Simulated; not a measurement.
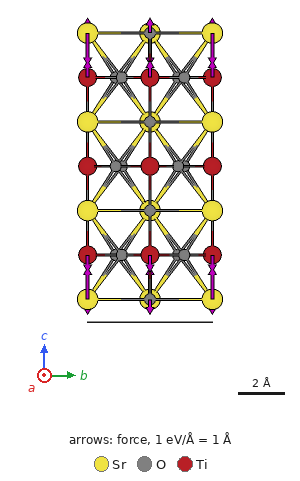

Starting geometry of a slab of composition Sr4Ti3O10 (cut from the I4/mcm phase) with the computed forces as purple arrows. The picture is a ball-and-stick view of the cell of the calculation, outlined in the plane, without the vacuum (origin shifted), seen along the a axis.

Case: (0 0 1) slab, atoms relaxed. The slab is the (0 0 1) face of SrTiO3.

Method: DFT PBEsol, scalar-relativistic, plane waves, PAW.

Input
```yaml
crystal:
  lattice:
    - [5.487089387, 0.0, 0.0]
    - [0.0, 5.487089387, 0.0]
    - [0.0, 0.0, 26.7129398907]
  atoms:
    - { symbol: Sr, position: [0.5, 0.0, 0.2807628075] }
    - { symbol: Sr, position: [0.0, 0.5, 0.2807628075] }
    - { symbol: O, position: [0.0, 0.0, 0.2807628075] }
    - { symbol: O, position: [0.5, 0.5, 0.2807628075] }
    - { symbol: Ti, position: [0.5, 0.5, 0.3538418717] }
    - { symbol: Ti, position: [0.0, 0.0, 0.3538418717] }
    - { symbol: O, position: [0.7746454728, 0.7253545272, 0.3538418717] }
    - { symbol: O, position: [0.2746454728, 0.7746454728, 0.3538418717] }
    - { symbol: O, position: [0.2253545272, 0.2746454728, 0.3538418717] }
    - { symbol: O, position: [0.7253545272, 0.2253545272, 0.3538418717] }
    - { symbol: Sr, position: [0.0, 0.5, 0.4269209358] }
    - { symbol: Sr, position: [0.5, 0.0, 0.4269209358] }
    - { symbol: O, position: [0.5, 0.5, 0.4269209358] }
    - { symbol: O, position: [0.0, 0.0, 0.4269209358] }
    - { symbol: Ti, position: [0.0, 0.0, 0.5] }
    - { symbol: Ti, position: [0.5, 0.5, 0.5] }
    - { symbol: O, position: [0.2746454728, 0.2253545272, 0.5] }
    - { symbol: O, position: [0.7746454728, 0.2746454728, 0.5] }
    - { symbol: O, position: [0.7253545272, 0.7746454728, 0.5] }
    - { symbol: O, position: [0.2253545272, 0.7253545272, 0.5] }
    - { symbol: Sr, position: [0.5, 0.0, 0.5730790642] }
    - { symbol: Sr, position: [0.0, 0.5, 0.5730790642] }
    - { symbol: O, position: [0.0, 0.0, 0.5730790642] }
    - { symbol: O, position: [0.5, 0.5, 0.5730790642] }
    - { symbol: Ti, position: [0.5, 0.5, 0.6461581283] }
    - { symbol: Ti, position: [0.0, 0.0, 0.6461581283] }
    - { symbol: O, position: [0.7746454728, 0.7253545272, 0.6461581283] }
    - { symbol: O, position: [0.2746454728, 0.7746454728, 0.6461581283] }
    - { symbol: O, position: [0.2253545272, 0.2746454728, 0.6461581283] }
    - { symbol: O, position: [0.7253545272, 0.2253545272, 0.6461581283] }
    - { symbol: Sr, position: [0.0, 0.5, 0.7192371925] }
    - { symbol: Sr, position: [0.5, 0.0, 0.7192371925] }
    - { symbol: O, position: [0.5, 0.5, 0.7192371925] }
    - { symbol: O, position: [0.0, 0.0, 0.7192371925] }
basis:
  ecutwfc: 420
kpoints:
  mp_grid: { grid: [5, 5, 1] }
hamiltonian:
  xc: pbesol
scf:
  occupations: { method: gaussian, width: 0.05 }
output:
  forces: true
  eigenvalues: true
  write_density: true
  write_potential: true
  elf: true
  volumetric_format: npy
relax:
  adjacent_minimum: "off"
  f_tol: 0.02
  max_steps: 60
efield:
  axis: 3
  dipole_correction: true
  ramp_width: 0.04
```

Command:
```bash
dft run input.yaml --threads 4 --pin off --max-ram 10240MiB --backend cpu --events-out ev --progress --plain --runs-dir out
```

> What follows when this structure is relaxed?

It isn't relaxed: the largest force vector, on Sr atoms, is 1.43 eV/Å. The final displacements follow the starting forces only in part (cosine between the two patterns 0.85). The largest moves relative to the layer's centre, 0.19 Å, are those of Sr1, Sr2, Sr31 and Sr32. Sr31 goes along the normal (−c). Largest moves by element: Sr 0.19 Å, Ti 0.06 Å, O 0.04 Å. The lattice vectors keep their values. Some distances before and after: O27–Sr32 2.890 → 2.728 Å, Sr1–Ti5 3.367 → 3.230 Å, O27–Sr31 2.621 → 2.499 Å, O10–Sr12 2.621 → 2.681 Å. Bond angles that change, for instance: Sr1–O4–Sr1 180.0° → 171.5°, Sr31–O29–Sr32 89.4° → 95.8°, Sr21–O29–Sr31 174.3° → 179.3°. Over 5 accepted moves (6 points after the start) the energy falls by 0.661 eV per cell of the calculation. Largest force component: 1.4 eV/Å at the start, 0.0064 eV/Å at the end. 1 step only repeated the SCF at the same geometry. Cost: 3.4 min on 4 threads of Intel(R) Xeon(R) Platinum 8259CL CPU @ 2.50GHz (Skylake/Cascade Lake) (shared host), peak memory 2.9 GiB.
